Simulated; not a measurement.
**Geometry relaxation, with input and output: Sn$_{8}$O$_{15}$ (charge +1) (part 1 of 4)**

System: Sn$_{8}$O$_{15}$ (defect cell, 23 atoms in the cell, total charge +1).
Method: DFT PBEsol, scalar-relativistic, plane waves, PAW, spin-polarised.

The structure derives from a Materials Project entry. It belongs to a series of runs on one base structure; here: V_O, charge +1, atoms relaxed at the host's cell.

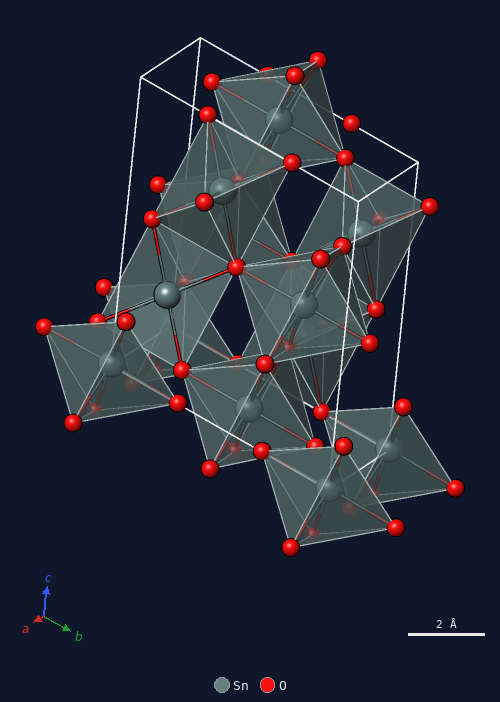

**Figure 1.** The input geometry (polyhedral view of the cell of the calculation, seen slightly off an axis; polyhedra are completed across the faces of the cell). An atom can appear more than once, as a periodic image.

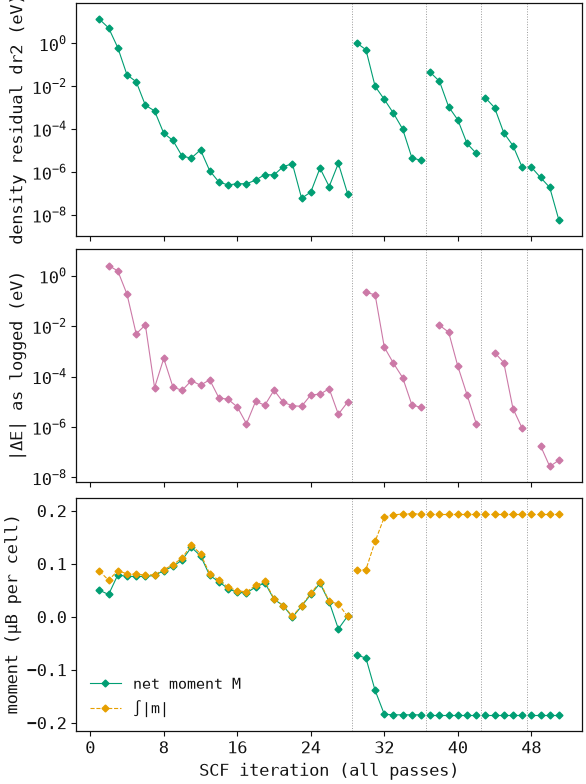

**Figure 2.** Convergence of the self-consistent field: density residual dr2, size of the energy change and magnetic moment against the SCF iteration. The dotted lines part the SCF passes of the relaxation: geometry steps, rejected trials and re-solves on a re-selected basis. The 5 passes take 4 to 28 iterations each, 51 in all. The net moment goes from 0.1 to −0.2 μB per cell.

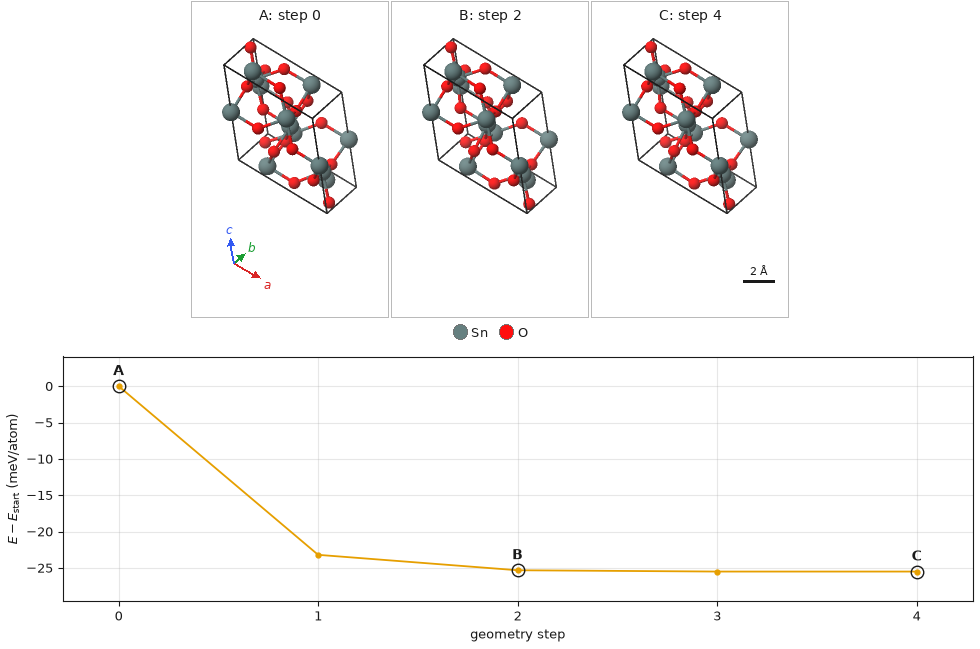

**Figure 3.** Frames of the relaxation (ball-and-stick view of the cell of the calculation (origin shifted), seen slightly off an axis) above the curves, on which the letters mark them (the first geometry is step 0 here and step 1 in the log).

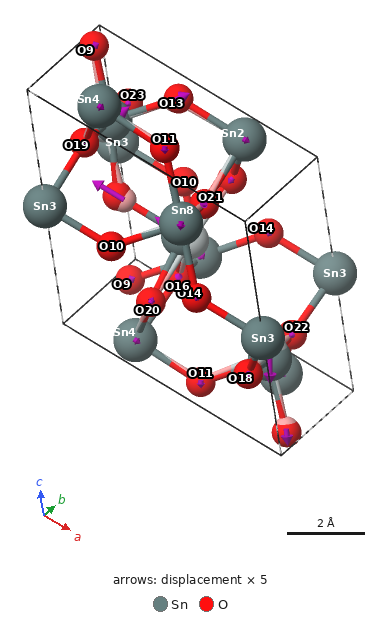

**Figure 4.** Start (faint) and end (solid) with the displacements as pink arrows, magnified 5 times (ball-and-stick view of the cell of the calculation (origin shifted), seen slightly off an axis). The atom that moves furthest is Sn1 (0.23 Å). By element the largest moves are Sn 0.23 Å, O 0.20 Å. The cell stays as it was. Among the contacts that change: Sn5–O15 2.090 → 2.012 Å, Sn6–O13 2.080 → 2.011 Å, Sn6–O9 2.105 → 2.044 Å, Sn5–O11 2.102 → 2.044 Å. Among the angles that change: Sn5–O12–Sn6 96.3° → 113.5°, O16–Sn1–O21 177.9° → 165.6°, Sn1–O12–Sn5 131.7° → 123.3°. After 4 geometry steps the energy has fallen by 25.5 meV per atom. Largest force component: 1.8 eV/Å at the start, 0.0092 eV/Å at the end. (Atoms are counted from 1 in the order of the input.)

The input and output of the run follow.

## Input file
```yaml
crystal:
  lattice:
    - [-4.7684401835, 4.7684401835, 0.0]
    - [-4.7684401835, -4.7684401835, 0.0]
    - [4.7684401835, 0.0, 6.42479141]
  atoms:
    - { symbol: Sn, position: [0.6288229409, 0.1237582231, 0.2481818044], spin: 0.333 }
    - { symbol: Sn, position: [0.8721495596, 0.3746035118, 0.7499458613] }
    - { symbol: Sn, position: [0.126821058, 0.6245218958, 0.2497656765] }
    - { symbol: Sn, position: [0.3717122562, 0.8744744268, 0.7496702206] }
    - { symbol: Sn, position: [-0.0053076298, 1.0016598757, 0.0071472181], spin: 0.333 }
    - { symbol: Sn, position: [0.2398404924, 0.2452034345, 0.4931799926], spin: 0.333 }
    - { symbol: Sn, position: [0.5019556713, 0.4989445697, -0.0013876064] }
    - { symbol: Sn, position: [0.7532475093, 0.7502122568, 0.5011478618] }
    - { symbol: O, position: [0.1810208498, 0.3765853698, 0.7538742383] }
    - { symbol: O, position: [0.4327969906, 0.624593739, 0.2498867181] }
    - { symbol: O, position: [0.6765923178, 0.8724229326, 0.7455597808] }
    - { symbol: O, position: [0.3244644322, 0.1245131899, 0.2498632713] }
    - { symbol: O, position: [0.5616613333, 0.3705848867, 0.7419165379] }
    - { symbol: O, position: [0.8193151639, 0.6245290377, 0.249817454] }
    - { symbol: O, position: [0.069429083, 0.8786038387, 0.7579622046] }
    - { symbol: O, position: [0.5099986578, 0.1934839103, -0.0002367752] }
    - { symbol: O, position: [0.7600655914, 0.4434921599, 0.4998345931] }
    - { symbol: O, position: [-0.0052701851, 0.6933524899, 0.0012616368] }
    - { symbol: O, position: [0.2429904901, 0.9419207626, 0.4982835944] }
    - { symbol: O, position: [0.5100201852, 0.8055578286, -0.0002356054] }
    - { symbol: O, position: [0.7601283625, 0.0556083385, 0.4998229158] }
    - { symbol: O, position: [-0.005255368, 0.3071620757, 0.0012713386] }
    - { symbol: O, position: [0.2430296492, 0.5556275494, 0.4982843224] }
  host:
    lattice:
      - [4.7684401835, 0.0, 0.0]
      - [0.0, 4.7684401835, 0.0]
      - [0.0, 0.0, 3.212395705]
    atoms:
      - { symbol: Sn, position: [0.5, 0.5, 0.5] }
      - { symbol: Sn, position: [0.0, 0.0, 0.0] }
      - { symbol: O, position: [0.1937455604, 0.8062544396, 0.5] }
      - { symbol: O, position: [0.8062544396, 0.1937455604, 0.5] }
      - { symbol: O, position: [0.3062544396, 0.3062544396, 0.0] }
      - { symbol: O, position: [0.6937455604, 0.6937455604, 0.0] }
total_charge: 1
basis:
  ecutwfc: 420
  xc_grid: 2
kpoints:
  mp_grid: { grid: [3, 3, 3], shift: [0.0, 0.0, 0.0] }
hamiltonian:
  xc: pbesol
scf:
  occupations: { method: gaussian, width: 0.02 }
  lower_state_search: "off"
output:
  forces: true
  stress: false
  eigenvalues: true
  populations: true
  charged_corrections:
    defect_position: [0.93125444, 0.125, 0.25]
    epsilon: [[13.4816, 0.0, 0.0], [0.0, 13.4816, 0.0], [0.0, 0.0, 10.4263]]
magnetization:
  spin_polarized: true
relax:
  adjacent_minimum: "off"
  f_tol: 0.03
  max_steps: 40
```

Launched with:
```bash
dft run input.yaml --threads 8 --pin off --max-ram 16384MiB --backend cpu --events-out ev --progress --plain --runs-dir out
```

## Log
```
Engine: dft, aarch64-unknown-linux-gnu
Pseudopotentials: kind: paw
Pseudopotential: Sn, paw, valence charge 14, recommended cutoff 420 eV (normal), Sn.paw
Pseudopotential: O, paw, valence charge 6, recommended cutoff 420 eV (normal), O.paw
Functional definition: PBEsol
  exchange = pbesol_x
  correlation = pbesol_c
Crystal: 23 atoms, lattice volume = 292.174 Å³
Basis set: ecut = 420 eV, 5725 PW (Γ), exchange–correlation on 96×96×108 points (8 copies of the dense FFT grid, shifted against one another)
Bands: 124, of which v1, the nominal top of the filled ones, is band 101 counted from 1 (100 counted from 0)
Symmetry: 1 space group operations
Space group: P1 (ITA 1), of the structure as read, at distance tolerance 6.6e-5 Å
Magnetic group: BNS 1.1 (UNI 1), of the structure as read, at distance tolerance 6.6e-5 Å
k-points: 14 of 27 (time reversal used)
Non-local potential: Sn, projectors of the file, l = 0: 2, l = 1: 2, l = 2: 2, l = 3: 2
Non-local potential: O, projectors of the file, l = 0: 2, l = 1: 2, l = 2: 1
PAW form: soft (Blöchl's): semilocal exchange-correlation on the pseudo side does not see the compensation charge
PAW frozen core: Sn, regenerated for the run's functional, and the local potential with it (the file was generated under x = pbe(κ = 0.804, μ = 0.2195149727645171), c = pbe(β = 0.06672455060314922))
PAW frozen core: O, regenerated for the run's functional, and the local potential with it (the file was generated under x = pbe(κ = 0.804, μ = 0.2195149727645171), c = pbe(β = 0.06672455060314922))
PAW one-centre angular grid: Sn, 590 points (default); XC on 64 Gauss nodes
PAW one-centre angular grid: O, 110 points (default); XC on 64 Gauss nodes
Initial density: superposition of atomic densities (chi_scale 0.1, normalization cell, long waves kept (reshape's long-wave potential 0.16 eV rms))
Starting moments: Σ|m| = 0.999 μB on 3 of 23 sites
Initial wavefunctions: pseudopotential atomic-orbital guess
Functional: x = pbesol(κ = 0.804, μ = 0.12345679012345678), c = pbesol(β = 0.046)
```

Cost: the PBEsol relaxation behind this (23 atoms in its input) needed 3.4 min on 8 threads of Arm Neoverse V1, with a peak memory of 2 GiB. The machine was shared, so the time is rough. The program was a development build.
